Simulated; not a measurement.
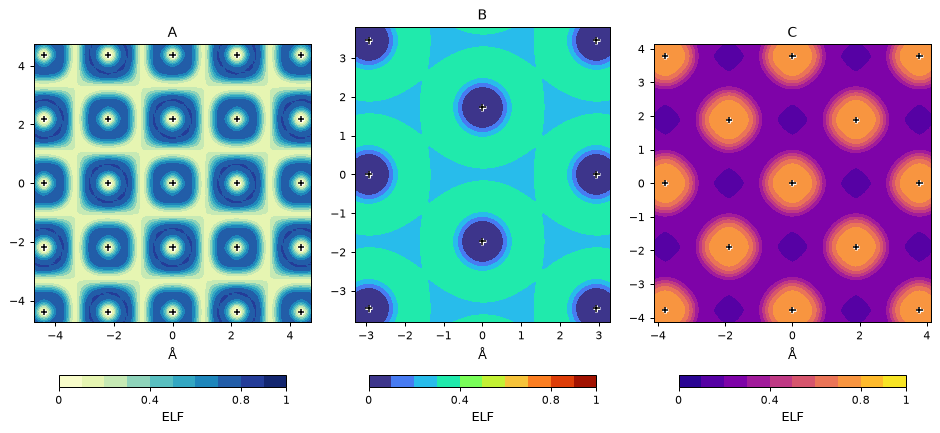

The ELF of 3 systems, each on a plane through atoms (crosses mark nuclei in the plane).

Method: DFT PBEsol, scalar-relativistic, plane waves, PAW.

System 1: Rh, the (010) plane of the conventional cell. Space group Fm-3m; a cell that goes back to a database of computed crystals (as listed there, or changed since), not necessarily the ambient phase; computed without spin polarisation.

```
Rh
1.0
     3.78000    0.00000    0.00000
     0.00000    3.78000    0.00000
     0.00000    0.00000    3.78000
Rh
4
Direct
  0.00000 0.00000 0.00000
  0.50000 0.50000 0.00000
  0.50000 0.00000 0.50000
  0.00000 0.50000 0.50000
```

System 2: NbN, the (001) plane of the conventional cell. Space group Fm-3m.

```
Nb N
1.0
     4.38050    0.00000    0.00000
     0.00000    4.38050    0.00000
     0.00000    0.00000    4.38050
Nb N
4 4
Direct
  0.50000 0.00000 0.00000
  0.00000 0.50000 0.00000
  0.00000 0.00000 0.50000
  0.50000 0.50000 0.50000
  0.00000 0.00000 0.00000
  0.50000 0.50000 0.00000
  0.50000 0.00000 0.50000
  0.00000 0.50000 0.50000
```

System 3: Sn, the (001) plane of the conventional cell. Space group C2/m; a cell that goes back to a database of computed crystals (as listed there, or changed since), not necessarily the ambient phase; computed pressure about −5 GPa in this cell.

**Match each panel to its system.**

Panel A is system 2, NbN: the plane holds Nb and N. Nb–N (2.19 Å): the ELF peaks at about 0.80 in the valence shell of N, 0.6 Å from its nucleus, and drops to about 0.15 between the two atoms (no shared electron pair shows on this line). Panel B is system 3, Sn: the plane holds Sn. Sn–Sn (3.41 Å): the ELF is about 0.30 at the midpoint. Panel C is system 1, Rh: the plane holds Rh. Rh–Rh (2.67 Å): the ELF is about 0.25 at the midpoint: no localised pair shows between them.

Wall time of the runs: PBEsol cell relaxation (2 runs), 11 to 14 s each on one thread; PBEsol single point (4 atoms), 42 s on 2 threads. They ran on AMD EPYC 7R43 (Zen 3) or Arm Neoverse V1. Launch command of the longest: `dft run input.yaml --threads 2 --pin off --max-ram 5120MiB --backend cpu --events-out ev --progress --plain --runs-dir out`. Each time covers all that its run computed. The hosts were shared, and the program was a development build.
